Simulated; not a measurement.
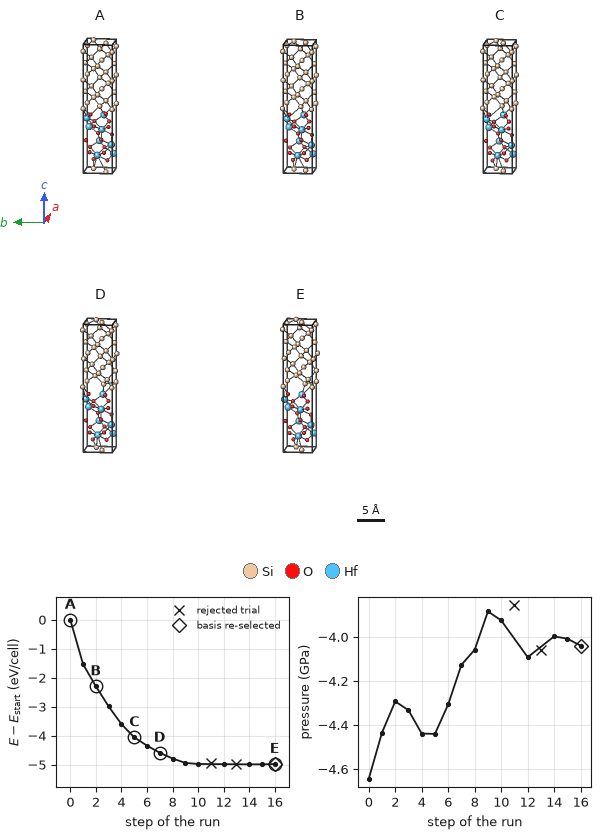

Frames of a relaxation of an interface cell of composition Hf₂Si₅O₄, marked on the history of the run. A ball-and-stick model of the cell of the calculation (origin shifted), seen from a free direction.

Case: film shifted by (0, 0) in the plane.

The calculation used DFT PBE, scalar-relativistic, plane waves, PAW. (plane-wave cutoff 420 eV; k-point mesh 5 × 5 × 1; occupations gaussian; smearing width 0.05 eV; no spin polarisation; cell relaxed at fixed a, b, gamma, alpha, beta; force threshold 0.02 eV/Å; at most 70 steps)

What happens along the run?

After 13 accepted moves (16 points after the start) the energy has fallen by 4.974 eV per cell of the calculation. The largest force component goes from 2.1 to 0.011 eV/Å. The pressure goes from −4.64 to −4.04 GPa. The line search rejected the trial steps at points 11, 13 of the run, counted from 0. The SCF was repeated once at an unchanged geometry on a basis and grid sized afresh for the cell, which shifted the energy by 10.8 meV per cell of the calculation at most. A Si atom moves most relative to the cell: 1.32 Å roughly along [1 −1 0]. By element the largest moves are Si 1.32 Å, O 0.61 Å, Hf 0.59 Å. Cell: a = b unchanged at 5.470 Å, c 24.536 → 24.329 Å (−0.8 %). Volume −0.8 %. Among the contacts that change: Hf–Si 3.275 → 4.921 Å, Si–Si 3.868 → 2.418 Å, Si–Si 3.868 → 2.512 Å, Hf–Si 3.649 → 4.910 Å. Near contacts open: Hf–Si (3.27 → 4.92 Å). Bond angles that change, for instance: Si–Si–Hf 152.5° → 129.7°, Si–Si–O 125.3° → 105.2°, Si–O–Hf 100.3° → 119.5°. Energy changes below include the shifts from bases selected anew. From step 0 to 2: a Si atom moves most (0.38 Å), volume −0.5 %, energy −2.295 eV per cell of the calculation. From step 2 to 5: a Si atom moves most (0.54 Å), energy −1.759 eV per cell of the calculation. From step 5 to 7: a Si atom moves most (0.39 Å), volume −0.2 %, energy −0.533 eV per cell of the calculation. From step 7 to 16: a Si atom moves most (0.31 Å), energy −0.387 eV per cell of the calculation.

Timing: the PBE cell relaxation behind this (44 atoms in its input) took 8.9 min of wall time on 8 threads of Intel Xeon 6975P-C (Granite Rapids), with a peak memory of 6.6 GiB. The command was `dft run input.yaml --threads 8 --pin off --max-ram 20480MiB --backend cpu --events-out ev --progress --plain --runs-dir out`. The host was shared, so the time is rough. The program was a development build.
